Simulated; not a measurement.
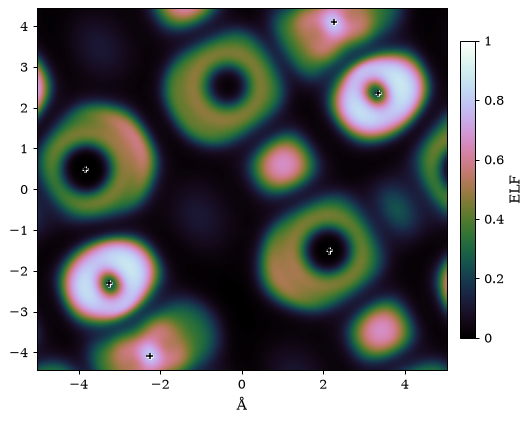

The ELF on a plane through atoms (crosses mark nuclei in the plane).

These are results of an electronic-structure code, DFT, r2SCAN, plane-wave PAW, default files, scalar-relativistic, not measurements.

Candidates:
A. Si3N4, a = 7.60 Å, b = 7.60 Å, c = 2.91 Å, α = 90.00°, β = 90.00°, γ = 120.00°. Space group P6₃/m.
B. YF3, a = 6.39 Å, b = 6.86 Å, c = 4.36 Å, α = 90.00°, β = 90.00°, γ = 90.00°. Space group Pnma; a cell that goes back to a database of computed crystals (as listed there, or changed since), not necessarily the ambient phase.
C. Pb15AuO16 (cell charge +1, with a compensating background) (cell with a defect), a = 9.35 Å, b = 9.35 Å, c = 9.35 Å, α = 101.88°, β = 108.10°, γ = 118.91°. Not relaxed (largest force 0.4 eV/Å).

### Which candidate gave the map?

Candidate C: Pb15AuO16 on the (11̄0) plane of the calculation cell, which holds Au, Pb and O. Au–O (2.04 Å): the ELF peaks at about 0.75 in the valence shell of O, 0.6 Å from its nucleus, and is about 0.25 at the midpoint.

Run times: 3 timed runs behind this (inputs of 14 to 32 atoms) took 16 s to 2 min of wall time each, on 1 to 4 threads of Arm Neoverse V1 (where recorded). Some hosts were shared with other jobs. The program was a development build.
